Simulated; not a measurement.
## Ti3Si: 6 runs along one coordinate

System: Ti3Si (P6₃/mmc, 8 atoms in the cell).
Method: DFT PBEsol, scalar-relativistic, plane waves, PAW, no spin polarisation.

The 6 runs differ only in the geometry, by a strain of the cell at fixed fractional positions. Against run 4, the strain is εzz = η. The structure derives from a Materials Project entry.

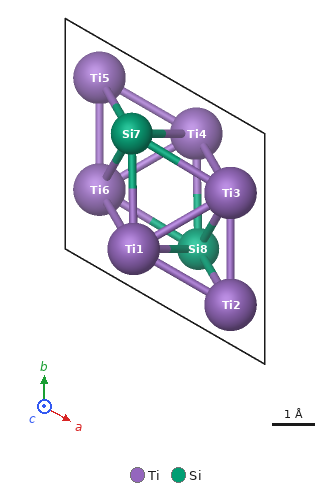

Figure 1. The structure of run 4 (ball-and-stick view of the cell of the calculation, along the c axis; atoms are numbered from 1 in the order of the input). An atom can appear more than once, as a periodic image.

## Input of run 4
```yaml
crystal:
  lattice:
    - [5.5838061708, 0.0, 0.0]
    - [-2.7919030854, 4.8357179938, 0.0]
    - [0.0, 0.0, 4.6968754482]
  atoms:
    - { symbol: Ti, position: [0.3431759318, 0.1715879659, 0.75] }
    - { symbol: Ti, position: [0.8284120341, 0.1715879659, 0.75] }
    - { symbol: Ti, position: [0.8284120341, 0.6568240682, 0.75] }
    - { symbol: Ti, position: [0.6568240682, 0.8284120341, 0.25] }
    - { symbol: Ti, position: [0.1715879659, 0.8284120341, 0.25] }
    - { symbol: Ti, position: [0.1715879659, 0.3431759318, 0.25] }
    - { symbol: Si, position: [0.3333333333, 0.6666666667, 0.75] }
    - { symbol: Si, position: [0.6666666667, 0.3333333333, 0.25] }
basis:
  ecutwfc: 420
kpoints:
  mp_grid: { grid: [12, 12, 10] }
hamiltonian:
  xc: pbesol
scf:
  occupations: { method: gaussian, width: 0.15 }
output:
  forces: true
  stress: true
  eigenvalues: true
```

Command:
```bash
dft run input.yaml --threads 2 --pin off --max-ram 5120MiB --backend cpu --events-out ev --progress --plain --runs-dir out
```

Lattice vectors (Å) and fractional positions of run 4:
```
   5.583806    0.000000    0.000000
  -2.791903    4.835718    0.000000
   0.000000    0.000000    4.696875
Ti  0.343176  0.171588  0.750000
Ti  0.828412  0.171588  0.750000
Ti  0.828412  0.656824  0.750000
Ti  0.656824  0.828412  0.250000
Ti  0.171588  0.828412  0.250000
Ti  0.171588  0.343176  0.250000
Si  0.333333  0.666667  0.750000
Si  0.666667  0.333333  0.250000
```

Run 5 differs from it as follows:
```diff
-    - [0.0, 0.0, 4.6968754482]
+    - [0.0, 0.0, 4.808705816]
```

## Results, with one run withheld

| run | strain parameter η (%) | free energy per atom, from the lowest run given (meV) | pressure (GPa) |
| --- | --- | --- | --- |
| 1 | −14.2857 | 143.11 | 20.26 |
| 2 | −11.9048 | 74.67 | 14.18 |
| 3 | −2.3810 | 0.00 | −3.44 |
| 4 | 0.0000 | 20.87 | −6.37 |
| 5 | 2.3810 | ? | ? |
| 6 | 4.7619 | 94.05 | −10.84 |

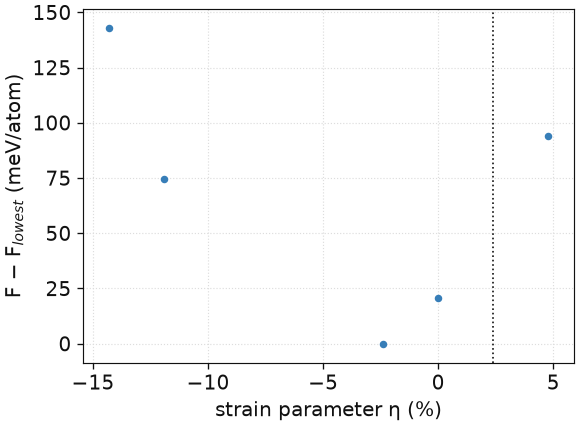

Figure 2. Free energy per atom of the runs given; the dotted line marks run 5.

Estimate the energy of run 5 from the others.

A cubic polynomial in the coordinate, fitted to the 5 runs given, misses them by at most 0.13 meV per atom. With x = η + 4.7619, it reads F = −6.9215 − 0.18342 x + 1.384 x² − 0.02638 x³ (meV per atom). At run 5 it gives 52.77 meV per atom, and the run itself gives 52.91. The fit has its minimum at η = −4.6955 %.

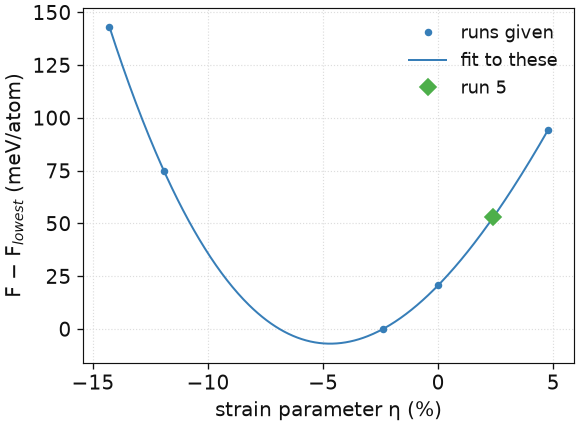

Figure 3. The fit and the withheld run.

## Output, shortened to warnings, some set-up lines, iterations and results (run 5)
```
Basis set: ecut = 420 eV, 2573 PW (Γ), exchange–correlation on 80×80×72 points (8 copies of the dense FFT grid, shifted against one another)
Symmetry: 24 space group operations
k-points: 114 of 1440
Initial density: superposition of atomic densities (neutral atoms: chi_scale 0, normalization atom), corrected by the library's trained network
[...]
SCF iter   1: F=—  HF=-16090.083012 eV  |F-HF|=—  |Δ(HF+E_count)|=         —  Δρ=7.08e-3  dr2=3.99e-2  ethr=1.77e-3  ⟨swp⟩=6.7  Hψ=22100  notcnv=0
SCF iter   2: F=—  HF=-16090.071580 eV  |F-HF|=—  |Δ(HF+E_count)|=   1.14e-2  Δρ=3.19e-3  dr2=8.36e-3  ethr=4.99e-5  ⟨swp⟩=3.0  Hψ=11264  notcnv=0
SCF iter   3: F=—  HF=-16090.069612 eV  |F-HF|=—  |Δ(HF+E_count)|=   1.97e-3  Δρ=7.25e-4  dr2=5.77e-4  ethr=1.05e-5  ⟨swp⟩=3.0  Hψ=10947  notcnv=0
SCF iter   4: F=—  HF=-16090.069530 eV  |F-HF|=—  |Δ(HF+E_count)|=   8.17e-5  Δρ=1.69e-4  dr2=3.20e-5  ethr=7.21e-7  ⟨swp⟩=2.0  Hψ=7156  notcnv=0
SCF iter   5: F=—  HF=-16090.069490 eV  |F-HF|=—  |Δ(HF+E_count)|=   4.01e-5  Δρ=3.38e-5  dr2=1.31e-6  ethr=4.00e-8  ⟨swp⟩=3.0  Hψ=11474  notcnv=0
SCF iter   6: F=—  HF=-16090.069490 eV  |F-HF|=—  |Δ(HF+E_count)|=   2.67e-7  Δρ=1.01e-5  dr2=1.46e-7  ethr=1.25e-10  ⟨swp⟩=8.5  Hψ=21340  notcnv=0
SCF iter   7: F=-16090.069490 eV  HF=-16090.069490 eV  |F-HF|=2.69e-9  |Δ(HF+E_count)|=   2.54e-8  Δρ=1.89e-6  dr2=4.64e-9  ethr=1.25e-10  ⟨swp⟩=4.0  Hψ=17072  notcnv=0
SCF 1 converged in 7 iterations: F = -16090.069490 eV  dr2 = 4.64e-9
SCF converged after 7 iterations
Free energy (F): -16090.069490 eV
Harris-Foulkes:  -16090.069490 eV  (|F-HF|=2.69e-9)
Internal energy: -16089.985564 eV  (E = F + TS)
E sigma→0 (E₀):  -16090.027527 eV
Entropy (-TS):   -0.083926 eV (-10.491 meV/atom)
Fermi energy:    12.990809 eV
--- Per-component energies (eV) ---
  E_band       = -906.829636
  E_kinetic    = 1717.871196
  E_local      = -5367.574120  (includes V_loc(G=0)·N_el)
  E_nonlocal   = 108.004174
  E_hartree    = 2245.174654
  E_xc         = -691.598332
  E_vxc        = -825.520414  (∫ρ·V_xc dr)
  E_paw        = -7134.032208  (= ΣΔE_a)
  E_vpaw       = -1029.960524  (= ΣTr[D̂ρ^β])
  E_aug_tail   = 0.000711  (compensation charges beyond the density's cutoff)
  E_ewald      = -6968.731065
  E_core_change = 0.899427  (= ΣΔE_core)
  E_smearing   = -0.083926  (= −TS)
  E_closure    = 0.000000  (closes the sum)
  Σ components = -16090.069490   (vs F -16090.069490, Δ=0.00e0)
--- Forces (eV/Å), atoms counted from 1 ---
  atom   1  Ti    -0.09181012    -0.05300660     0.00000000
  atom   2  Ti     0.09181012    -0.05300660     0.00000000
  atom   3  Ti    -0.00000000     0.10601319     0.00000000
  atom   4  Ti     0.09181012     0.05300660     0.00000000
  atom   5  Ti    -0.09181012     0.05300660     0.00000000
  atom   6  Ti    -0.00000000    -0.10601319     0.00000000
  atom   7  Si     0.00000000     0.00000000     0.00000000
  atom   8  Si     0.00000000    -0.00000000     0.00000000
  max |Σ_I F_I| component: 4.39e-17 eV/Å
--- Stress (GPa, compression-positive) ---
       -5.388219       0.000000       0.000000
        0.000000      -5.388219       0.000000
        0.000000       0.000000     -15.671390
  P = ⅓ Tr σ = -8.8159 GPa (-88.159 kbar)
```

Cost: 6 timed runs behind this (PBEsol single point; inputs of 8 atoms) took 39 to 57 s of wall time each (median 51 s), on 2 threads of Arm Neoverse N1. The hosts were shared, and the program was a development build.
